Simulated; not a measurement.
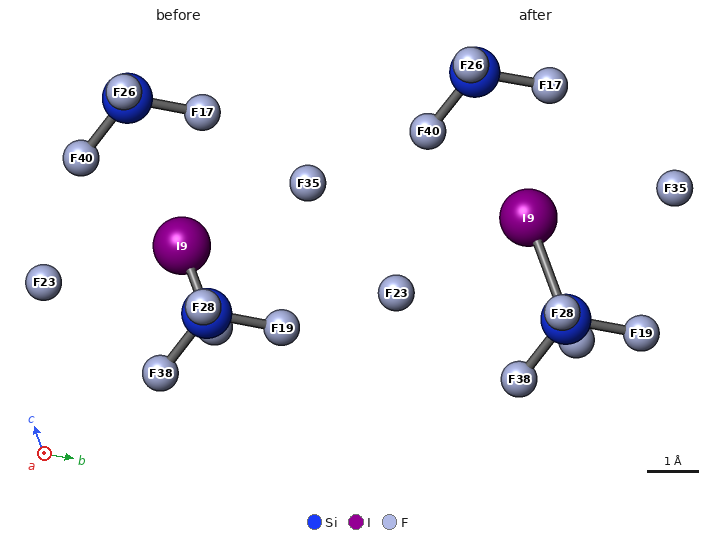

The structure of a defect cell of composition Si8IF31 before (left) and after (right) a relaxation, at one scale.

The picture is a ball-and-stick view of the atoms within 4.2 Å of the atom that moves most (axes of the cell of the calculation (origin shifted)), seen from a free direction.

Case: I on a F site (c), charge +0, atoms relaxed at the host's cell.

Method: DFT PBE, scalar-relativistic, plane waves, PAW. Set-up: plane-wave cutoff 420 eV; k-point mesh 2 × 2 × 2; occupations gaussian; smearing width 0.01 eV; mesh shifted by (0.5, 0.5, 0.5); no spin polarisation; atoms relaxed in a fixed cell; force threshold 0.025 eV/Å; at most 45 steps.

### Summarise the run.

The atom that moves furthest is the I atom (0.65 Å along +c). By element the largest moves are I 0.65 Å, F 0.63 Å, Si 0.61 Å. The lattice vectors keep their values. Some distances before and after: I–Si 1.577 → 2.369 Å, F–I 2.575 → 3.255 Å, F–Si 1.577 → 1.587 Å. Over 8 accepted moves (9 points after the start) the energy falls by 15.999 eV per cell of the calculation. Largest force component: 38 eV/Å at the start, 0.011 eV/Å at the end. The line search rejected the trial step at point 4 of the run, counted from 0. Cost: 2.1 min on 4 threads of Intel(R) Xeon(R) Platinum 8488C (Sapphire Rapids) (shared host), peak memory 1.7 GiB.
